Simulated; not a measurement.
Input file:

```
crystal:
  lattice:
    - [0.0, 2.56476, 2.56476]
    - [2.56476, 0.0, 2.56476]
    - [2.56476, 2.56476, 0.0]
  atoms:
    - { symbol: Li, position: [0.0, 0.0, 0.0] }
    - { symbol: Cl, position: [0.4824544987, 0.5175455013, 0.5175455013] }
basis:
  ecutwfc: 420
kpoints:
  mp_grid: { grid: [8, 8, 8] }
hamiltonian:
  xc: pbe
scf:
  occupations: { method: gaussian, width: 0.02 }
output:
  forces: true
  stress: true
  eigenvalues: true
  populations: true
  write_density: true
  write_potential: true
  elf: true
  volumetric_format: npy
```

Launched as:

```sh
dft run input.yaml --threads 1 --pin off --max-ram 1331MiB --backend cpu --events-out ev --progress --plain --runs-dir out
```

Below, planes, directions and counts refer to the conventional cell (a = 3.63 Å, b = 3.63 Å, c = 5.13 Å, α = 90.00°, β = 90.00°, γ = 90.00°).

Space group I4mm; changed on purpose from its base cell (one atom moved).

All numbers below come from DFT PBE, scalar-relativistic, plane waves, PAW.

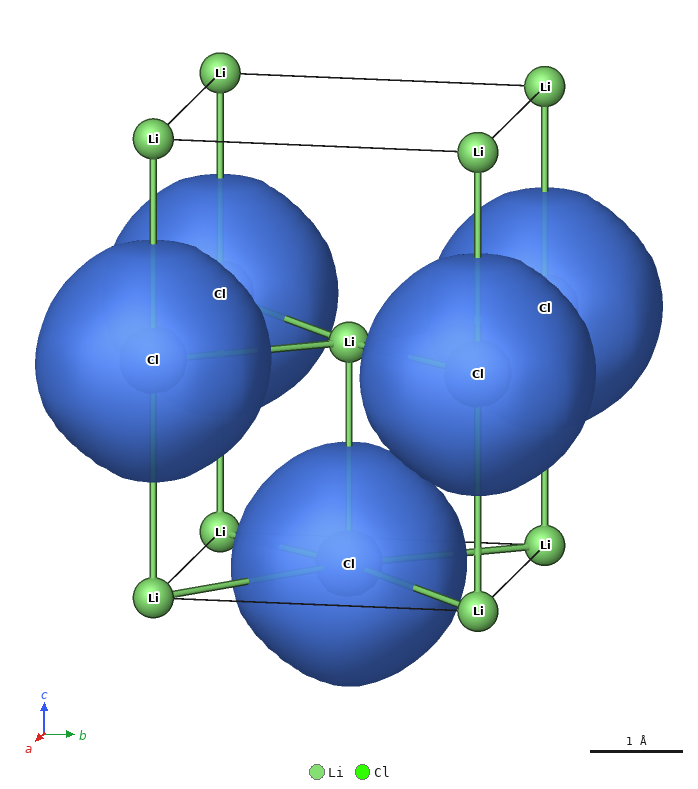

LiCl. Isosurface of the electron localisation function at 0.65 (blue), seen at an oblique angle. Core shells and regions of very low density are left out. Sticks mark near contacts.

In a PAW calculation such maps are meaningful between the atoms, not at the nuclei.

Describe the localisation domains.

The surface consists of two regions wrapped around Cl (the valence shell of each), counted in one cell of 4 atoms. Any copies at cell faces, edges or corners count once. Profiles from the grid: Li–Cl (2.47 Å): the ELF peaks at about 0.90 in the valence shell of Cl, 0.8 Å from its nucleus, and falls to about 0 next to Li (a closed-shell, largely ionic contact). Li–Cl (2.57 Å): the ELF peaks at about 0.85 in the valence shell of Cl, 0.8 Å from its nucleus, and falls to about 0 next to Li (a closed-shell, largely ionic contact).

Time and hardware: the PBE single point behind this (2 atoms in its input) needed 1.8 s on one thread (processor not recorded). The program was a development build.
